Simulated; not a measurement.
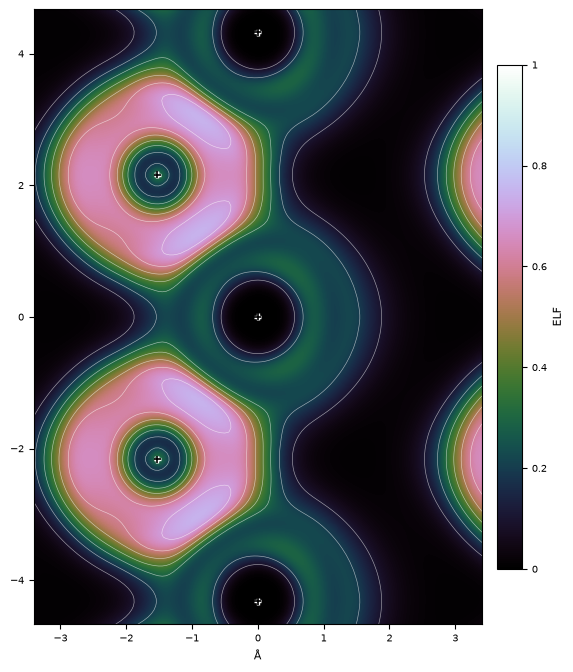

The electron localisation function on a plane through atoms (crosses mark nuclei in the plane).

All numbers below come from DFT PBE+D3(BJ), scalar-relativistic, plane waves, PAW.

Candidates:
A. InAs, a = 6.11 Å, b = 6.11 Å, c = 6.11 Å, α = 90.00°, β = 90.00°, γ = 90.00°. Space group F-43m.
B. In₃As₃H₂ (slab), a = 8.64 Å, b = 12.22 Å, c = 21.75 Å, α = 90.00°, β = 90.00°, γ = 90.00°. Relaxed with some atoms held in place (force components of up to 0.6 eV/Å remain on those).

Which candidate gave the map?

Candidate A: InAs on the (101) plane of the conventional cell, which holds In and As. In–As (2.65 Å): the ELF peaks at about 0.75 between the atoms.

Time and hardware: of two timed runs behind this, the shorter took 4.5 s of wall time and the longer 73 s, on 8 threads of Intel Xeon 6975P-C (Granite Rapids). Shared hosts; development build.
